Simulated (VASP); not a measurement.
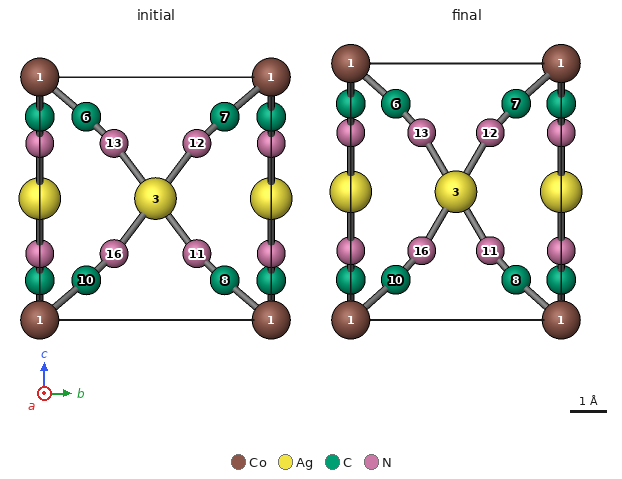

The structure of crystalline CoAg3C6N6 (set up in P-31m) before (left) and after (right) a relaxation, at one scale.

A ball-and-stick model of the cell of the calculation, seen along the a axis.

The run lets cell and atoms move.

All numbers below come from Kohn-Sham DFT of a periodic cell, PBEsol, VASP PAW PBE potentials, recommended in VASP.

Input file:
```
SYSTEM = CoAg3C6N6
ALGO = Normal
EDIFF = 1E-6
EDIFFG = -0.01
ENCUT = 600
GGA = PS
IBRION = 2
ISIF = 3
ISMEAR = 0
KPAR = 4
LASPH = .TRUE.
LCHARG = .FALSE.
LREAL = .FALSE.
LWAVE = .FALSE.
NELM = 80
NSW = 90
PREC = Accurate
SIGMA = 0.03
```

Run as
```bash
cat potpaw_PBE.64/Co/POTCAR potpaw_PBE.64/Ag/POTCAR potpaw_PBE.64/C/POTCAR potpaw_PBE.64/N/POTCAR > POTCAR
mpirun -np 4 vasp_std > vasp.out
```

Q: Describe what moved and what it gained.

A: The relaxation stopped without meeting its thresholds, so the last structure isn't shown to be converged. The energy falls by 14.5 meV per atom in 89 geometry steps. The largest force component goes from 0.35 to 0.0099 eV/Å. Pressure: −2.57 GPa at the start and 0.04 GPa at the end. The largest moves relative to the cell, 0.11 Å, are those of N atoms. Largest moves by element: N 0.11 Å, C 0.10 Å. Ag and Co stay in place. The drawn cell changes as follows: a = b 7.489 → 6.809 Å (−9.1 %), c 6.806 → 7.187 Å (+5.6 %); the volume changes by −12.7 %. Some distances before and after: Ag–N 2.045 → 1.990 Å, C–Co 1.871 → 1.843 Å. Bond angles that change, for instance: Co–C–N 176.7° → 173.6°, Ag–N–C 170.7° → 168.0°. The space group stays P-31m (No. 162). The volume changes by over a tenth within one run on a fixed set of plane waves, so the end point should be relaxed again from the new cell.

Limits of the set-up: an element that often carries a moment was run without spin polarisation.

Cost: the PBEsol cell relaxation behind this (16 atoms in its input) lasted 2.4 h of wall time on 4 MPI ranks of Intel Xeon Platinum 8488C (Sapphire Rapids). The host was shared, so the time is rough.
